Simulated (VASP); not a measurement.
## Geometry relaxation of MgO2 (part 2 of 2)

Continued. System: MgO2 (12 atoms in the cell). Method: Kohn-Sham DFT of a periodic cell, PBE with MBD, VASP PAW PBE potentials, recommended (VASP 6.6.1); cutoff 600 eV, 6×6×6 k-mesh, fermi-dirac of 0.05 eV. The structure derives from a Materials Project entry. The run did not end well.

Geometry of the input (Å; fractional positions):
```
4.8286  0.0000  0.0000
0.0000  4.8286  0.0000
0.0000  0.0000  4.8286
Mg 0.0000  0.0000  0.0000
Mg 0.5000  0.0000  0.5000
Mg 0.5000  0.5000  0.0000
Mg 0.0000  0.5000  0.5000
O  0.5894  0.9106  0.0894
O  0.9106  0.0894  0.5894
O  0.0894  0.5894  0.9106
O  0.4106  0.4106  0.4106
O  0.5894  0.5894  0.5894
O  0.9106  0.4106  0.0894
O  0.0894  0.9106  0.4106
O  0.4106  0.0894  0.9106
```

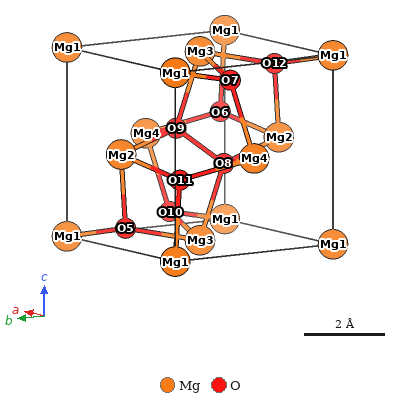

Figure 1. The structure as given in the input (ball-and-stick view of the cell of the calculation, seen at an oblique angle; atoms are numbered from 1 in the order of the input).

**Parts of OUTCAR, continued**
```
 Free energy of the ion-electron system (eV)
  ---------------------------------------------------
  ext. energy  EPLUGINS =         0.00000000
  ---------------------------------------------------
  free energy    TOTEN  =       -66.22925139 eV

  energy without entropy =      -66.22925139  energy(sigma->0) =      -66.22925139

------------------------ aborting loop because EDIFF is reached ----------------------------------------

  Tkatchenko/Scheffler method for vdW energy calculation

  Edisp (eV):   -3.70194

  FORCE on cell =-STRESS in cart. coord.  units (eV):
  Direction    XX          YY          ZZ          XY          YZ          ZX
  --------------------------------------------------------------------------------------
  -------------------------------------------------------------------------------------
  Total      -2.71412    -2.71412    -2.71412     0.00000     0.00000     0.00000
  in kB     -38.62529   -38.62529   -38.62529     0.00000     0.00000     0.00000
  external pressure =      -38.63 kB  Pullay stress =        0.00 kB

 VOLUME and BASIS-vectors are now :
 -----------------------------------------------------------------------------
  energy-cutoff  :      600.00
  volume of cell :      112.58
      direct lattice vectors                 reciprocal lattice vectors
     4.828612470  0.000000000  0.000000000     0.207098831  0.000000000  0.000000000
     0.000000000  4.828612470  0.000000000     0.000000000  0.207098831  0.000000000
     0.000000000  0.000000000  4.828612470     0.000000000  0.000000000  0.207098831

 POSITION                                       TOTAL-FORCE (eV/Angst)
 -----------------------------------------------------------------------------------
      0.00000      0.00000      0.00000         0.000000     -0.000000      0.000000
      2.41431      0.00000      2.41431         0.000000     -0.000000      0.000000
      2.41431      2.41431      0.00000         0.000000     -0.000000      0.000000
      0.00000      2.41431      2.41431         0.000000     -0.000000      0.000000
      2.84610      4.39682      0.43180         0.132675     -0.132675      0.132675
      4.39682      0.43180      2.84610        -0.132675      0.132675      0.132675
      0.43180      2.84610      4.39682         0.132675      0.132675     -0.132675
      1.98251      1.98251      1.98251        -0.132675     -0.132675     -0.132675
      2.84610      2.84610      2.84610         0.132675      0.132675      0.132675
      4.39682      1.98251      0.43180        -0.132675     -0.132675      0.132675
      0.43180      4.39682      1.98251         0.132675     -0.132675     -0.132675
      1.98251      0.43180      4.39682        -0.132675      0.132675     -0.132675
 -----------------------------------------------------------------------------------
    total drift:                                0.000000      0.000000      0.000000

  FREE ENERGIE OF THE ION-ELECTRON SYSTEM (eV)
  ---------------------------------------------------
  free  energy   TOTEN  =       -69.9311865263 eV

  energy  without entropy=      -69.9311865262  energy(sigma->0) =      -69.93118653

--------------------------------------- Ionic step        2  -------------------------------------------

 number of electron      56.0000004 magnetization

 Free energy of the ion-electron system (eV)
  ---------------------------------------------------
  ext. energy  EPLUGINS =         0.00000000
  ---------------------------------------------------
  free energy    TOTEN  =       -66.05470261 eV

  energy without entropy =      -66.05470261  energy(sigma->0) =      -66.05470261

 E-fermi :   4.3008     XC(G=0): -10.9596     alpha+bet :-11.7776

 val. band max:        3.1296175396   @ k =   0.0000   0.0000   0.0000
 cond. band min:       7.0849646681   @ k =   0.3333   0.1667   0.1667
 fundamental gap:      3.9553471284
 Fermi energy:         4.3008440773

 k-point     1 :       0.0000    0.0000    0.0000
  band No.  band energies     occupation
      1     -18.0273      2.00000
      2     -17.1378      2.00000
      3     -17.1378      2.00000
      4     -17.1378      2.00000
      5     -11.6735      2.00000
      6     -11.6735      2.00000
      7     -11.6735      2.00000
      8     -11.2023      2.00000
      9      -2.6848      2.00000
     10      -2.3761      2.00000
     11      -2.3761      2.00000
     12      -2.3761      2.00000
     13      -2.0410      2.00000
     14      -2.0410      2.00000
     15      -2.0410      2.00000
     16      -1.0942      2.00000
     17      -1.0942      2.00000
     18      -0.0157      2.00000
     19      -0.0157      2.00000
     20      -0.0157      2.00000
     21       1.1394      2.00000
     22       1.1394      2.00000
     23       1.1394      2.00000
     24       2.6132      2.00000
     25       2.6132      2.00000
     26       2.6132      2.00000
     27       3.1296      2.00000
     28       3.1296      2.00000
     29       7.6096      0.00000
     30       7.6898      0.00000
     31       7.6898      0.00000
     32       7.6898      0.00000
     33      10.1423      0.00000
     34      14.4433      0.00000
     35      14.4433      0.00000

 k-point     2 :       0.1667    0.0000    0.0000
  band No.  band energies     occupation
      1     -17.9710      2.00000
      2     -17.2008      2.00000
      3     -17.1325      2.00000
      4     -17.1325      2.00000
      5     -11.6703      2.00000
      6     -11.6695      2.00000
      7     -11.6511      2.00000
      8     -11.2441      2.00000
      9      -2.8475      2.00000
     10      -2.7697      2.00000
     11      -2.5398      2.00000
     12      -2.4484      2.00000
     13      -1.8743      2.00000
     14      -1.8634      2.00000
     15      -1.5494      2.00000
     16      -1.2402      2.00000
     17      -1.0033      2.00000
     18      -0.2267      2.00000
     19      -0.1756      2.00000
     20      -0.0103      2.00000
     21       1.2957      2.00000
     22       1.3785      2.00000
     23       1.4177      2.00000
     24       2.5884      2.00000
     25       2.6080      2.00000
     26       2.6978      2.00000
     27       3.0376      2.00000
     28       3.1225      2.00000
     29       7.4684      0.00000
     30       7.5816      0.00000
     31       7.5937      0.00000
     32       7.6450      0.00000
     33      10.5419      0.00000
     34      14.2543      0.00000
     35      14.4735      0.00000

 k-point     3 :       0.3333    0.0000    0.0000
  band No.  band energies     occupation
      1     -17.8147      2.00000
      2     -17.3702      2.00000
      3     -17.1218      2.00000
      4     -17.1217      2.00000
      5     -11.6629      2.00000
      6     -11.6616      2.00000
      7     -11.5839      2.00000
      8     -11.3501      2.00000
      9      -3.1071      2.00000
     10      -3.0960      2.00000
     11      -2.6991      2.00000
     12      -2.5965      2.00000
     13      -1.6638      2.00000
     14      -1.5397      2.00000
     15      -1.4590      2.00000
     16      -1.0043      2.00000
     17      -0.8405      2.00000
     18      -0.5312      2.00000
     19      -0.4903      2.00000
     20      -0.0723      2.00000
     21       1.7097      2.00000
     22       1.8502      2.00000
     23       1.8962      2.00000
     24       2.5097      2.00000
     25       2.5398      2.00000
     26       2.7371      2.00000
     27       2.8672      2.00000
     28       3.0899      2.00000
     29       7.1783      0.00000
     30       7.3391      0.00000
     31       7.5518      0.00000
     32       7.5598      0.00000
     33      11.4047      0.00000
     34      13.4283      0.00000
     35      14.2833      0.00000

 k-point     4 :       0.5000    0.0000    0.0000
  band No.  band energies     occupation
      1     -17.5958      2.00000
      2     -17.5958      2.00000
      3     -17.1164      2.00000
      4     -17.1164      2.00000
      5     -11.6584      2.00000
      6     -11.6584      2.00000
      7     -11.4767      2.00000
      8     -11.4767      2.00000
      9      -3.2135      2.00000
     10      -3.2135      2.00000
     11      -2.7110      2.00000
     12      -2.7110      2.00000
     13      -1.5675      2.00000
     14      -1.5675      2.00000
     15      -1.1428      2.00000
     16      -1.1428      2.00000
     17      -0.7105      2.00000
     18      -0.7105      2.00000
     19      -0.3150      2.00000
     20      -0.3150      2.00000
     21       2.1897      2.00000
     22       2.1897      2.00000
     23       2.2474      2.00000
     24       2.2474      2.00000
     25       2.3880      2.00000
     26       2.3880      2.00000
     27       3.0091      2.00000
     28       3.0091      2.00000
     29       7.1456      0.00000
     30       7.1456      0.00000
     31       7.5224      0.00000
     32       7.5224      0.00000
     33      12.4100      0.00000
     34      12.4100      0.00000
     35      14.2189      0.00000

 k-point     5 :       0.1667    0.1667    0.0000
  band No.  band energies     occupation
      1     -17.9170      2.00000
      2     -17.1907      2.00000
      3     -17.1906      2.00000
      4     -17.1314      2.00000
      5     -11.6746      2.00000
      6     -11.6526      2.00000
      7     -11.6441      2.00000
      8     -11.2844      2.00000
      9      -3.0509      2.00000
     10      -2.8005      2.00000
     11      -2.6589      2.00000
     12      -2.4809      2.00000
     13      -1.8413      2.00000
     14      -1.5831      2.00000
     15      -1.4866      2.00000
     16      -1.2851      2.00000
     17      -0.9986      2.00000
     18      -0.2585      2.00000
     19      -0.1992      2.00000
     20      -0.1433      2.00000
     21       1.4592      2.00000
     22       1.5428      2.00000
     23       1.6055      2.00000
     24       2.5941      2.00000
     25       2.6594      2.00000
     26       2.6720      2.00000
     27       3.0089      2.00000
     28       3.0632      2.00000
     29       7.2909      0.00000
     30       7.5442      0.00000
     31       7.5787      0.00000
     32       7.6147      0.00000
     33      10.8377      0.00000
     34      14.1624      0.00000
     35      14.2174      0.00000

 [... the levels of 18 k-points are left out ...]

 k-point    24 :       0.5000    0.5000    0.5000
  band No.  band energies     occupation
      1     -17.3102      2.00000
      2     -17.3102      2.00000
      3     -17.3102      2.00000
      4     -17.3102      2.00000
      5     -11.7060      2.00000
      6     -11.7060      2.00000
      7     -11.7060      2.00000
      8     -11.7060      2.00000
      9      -2.3591      2.00000
     10      -2.3591      2.00000
     11      -2.3591      2.00000
     12      -2.3591      2.00000
     13      -2.2798      2.00000
     14      -2.2798      2.00000
     15      -2.2798      2.00000
     16      -2.2798      2.00000
     17      -0.1007      2.00000
     18      -0.1007      2.00000
     19      -0.1007      2.00000
     20      -0.1007      2.00000
     21       2.3858      2.00000
     22       2.3858      2.00000
     23       2.3858      2.00000
     24       2.3858      2.00000
     25       2.5528      2.00000
     26       2.5528      2.00000
     27       2.5528      2.00000
     28       2.5528      2.00000
     29       7.5958      0.00000
     30       7.5958      0.00000
     31       7.5958      0.00000
     32       7.5958      0.00000
     33      13.0478      0.00000
     34      13.0478      0.00000
     35      13.0478      0.00000

------------------------ aborting loop because EDIFF is reached ----------------------------------------

  Hirshfeld charges:
            ion         q(e)
   ------------------------------
      1     Mg       0.32343969
      2     Mg       0.32343969
      3     Mg       0.32343969
      4     Mg       0.32343969
      5     O       -0.16171985
      6     O       -0.16171985
      7     O       -0.16171985
      8     O       -0.16171985
      9     O       -0.16171985
     10     O       -0.16171985
     11     O       -0.16171985
     12     O       -0.16171985
 -----------------------------------------------------------------------------
|                                                                             |
|     EEEEEEE  RRRRRR   RRRRRR   OOOOOOO  RRRRRR      ###     ###     ###     |
|     E        R     R  R     R  O     O  R     R     ###     ###     ###     |
|     E        R     R  R     R  O     O  R     R     ###     ###     ###     |
|     EEEEE    RRRRRR   RRRRRR   O     O  RRRRRR       #       #       #      |
|     E        R   R    R   R    O     O  R   R                               |
|     E        R    R   R    R   O     O  R    R      ###     ###     ###     |
|     EEEEEEE  R     R  R     R  OOOOOOO  R     R     ###     ###     ###     |
|                                                                             |
|     Error(vdw_tsscs_range_separated_k): d_lr(pp)<=0                         |
|                                                                             |
|       ---->  I REFUSE TO CONTINUE WITH THIS SICK JOB ... BYE!!! <----       |
|                                                                             |
 -----------------------------------------------------------------------------
```

**What the run reported**

| quantity | value |
| --- | --- |
| outcome | ended with an error |
| space group (tolerance 0.01 Å) | Pa-3 (205) |
| hardware | 1 thread of Intel Xeon (Granite Rapids), 64 GiB of memory available, shared host |

The run ended with an error. Further notes kept with the run: Error(vdw_tsscs_range_separated_k): d_lr(pp)<=0 ---->  I REFUSE TO CONTINUE WITH THIS SICK JOB ... BYE!!! <----.
